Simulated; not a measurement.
Input file:

```
crystal:
  lattice:
    - [4.30594118, 0.0, 0.0]
    - [0.0, 4.30594118, 0.0]
    - [0.0, 0.0, 9.86875227]
  atoms:
    - { symbol: La, position: [0.0, 0.5, 0.25605394] }
    - { symbol: La, position: [0.5, 0.0, 0.74394606] }
    - { symbol: Si, position: [0.0, 0.0, 0.5] }
    - { symbol: Si, position: [0.5, 0.5, 0.5] }
    - { symbol: Si, position: [0.0, 0.5, 0.8718446] }
    - { symbol: Si, position: [0.5, 0.0, 0.1281554] }
    - { symbol: Pt, position: [0.0, 0.0, 0.0] }
    - { symbol: Pt, position: [0.5, 0.5, 0.0] }
    - { symbol: Pt, position: [0.0, 0.5, 0.62045636] }
    - { symbol: Pt, position: [0.5, 0.0, 0.37954364] }
basis:
  ecutwfc: 500
  fft_grid_basis: typed
kpoints:
  mp_grid: { grid: [8, 8, 4] }
hamiltonian:
  xc: r2scan
  pseudopotentials: { kind: paw }
scf:
  occupations: { method: gaussian, width: 0.05 }
  n_extra_bands: 10
output:
  forces: true
  stress: false
  eigenvalues: true
  bader: false
  write_density: false
  volumetric_format: npy
  band_densities:
    - { e_range: [-0.25, 0.25] }
    - { e_range: [-1.2, 0.0] }
    - { e_range: [0.0, 1.2] }
    - { e_range: [-7.28, -4.84] }
    - { e_range: [-4.84, -2.42] }
    - { e_range: [-11.8, -7.93] }
    - { e_range: [-17.2, -16.69] }
  dos:
    e_range: [-30, 8]
    de: 0.02
    method: { smearing: { sigma: 0.03, scheme: gaussian } }
    projected: { site_lists: { La: [La], Pt: [Pt], Si: [Si] } }
checkpoint:
  read: start.run
  write: ck
  compress: false
  write_wavefunctions: false
  write_every: 100000
```

Launched as:

```sh
dft run input.yaml --threads 2 --pin off --max-ram 4096MiB --backend cpu --events-out ev --progress --plain --runs-dir out
```

The picture shows the conventional cell (a = 4.31 Å, b = 4.31 Å, c = 9.87 Å, α = 90.00°, β = 90.00°, γ = 90.00°).

Space group P4/nmm. Spin-orbit coupling, left out here, splits and shifts the levels of such heavy elements, by tenths of an eV up to several eV. The cell comes from a database of computed structures, not from a measurement.

The calculation used an electronic-structure code, DFT r2SCAN, scalar-relativistic, plane waves, PAW.

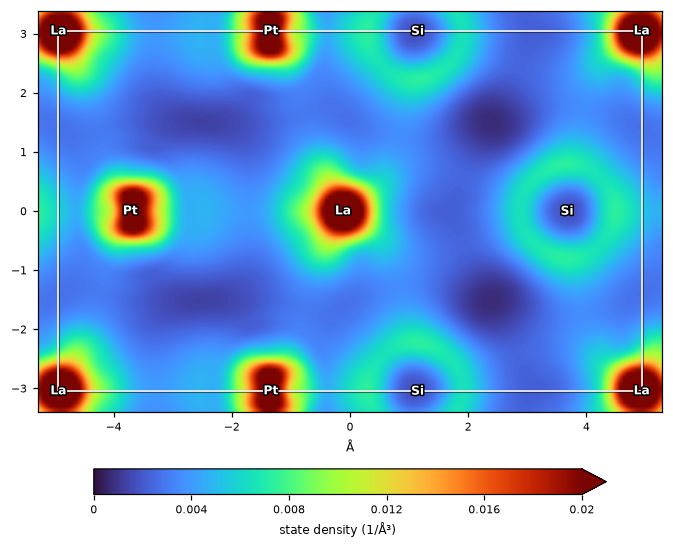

LaSi2Pt2. Density of the Kohn–Sham states from 0.0 to +1.2 eV about the Fermi level (the empty states just over the Fermi level), scaled to one electron a cell: a map on the (11̄0) plane of the conventional cell.

In a PAW calculation such maps are meaningful between the atoms, not at the nuclei.

What is the character of these states?

Projected on a minimal set of atomic orbitals (Löwdin), they are La 5d (30 %), Si 3p (30 %) and Pt 5d (25 %).
- In space (atomic cells sized by Bader volumes) the density divides as Pt about 55 %, La about 25 % and Si about 20 %. The two measures disagree here: the projection uses a minimal set of atomic orbitals, while the spatial cells share out diffuse density by volume.
- It nearly vanishes midway along the shortest Pt–Pt contact.

Run times: of two timed runs behind this (inputs of 10 atoms), the shorter took 61 s of wall time and the longer 2.5 min, on 2 threads of Arm Neoverse N1. The hosts were shared with other jobs. The program was a development build.
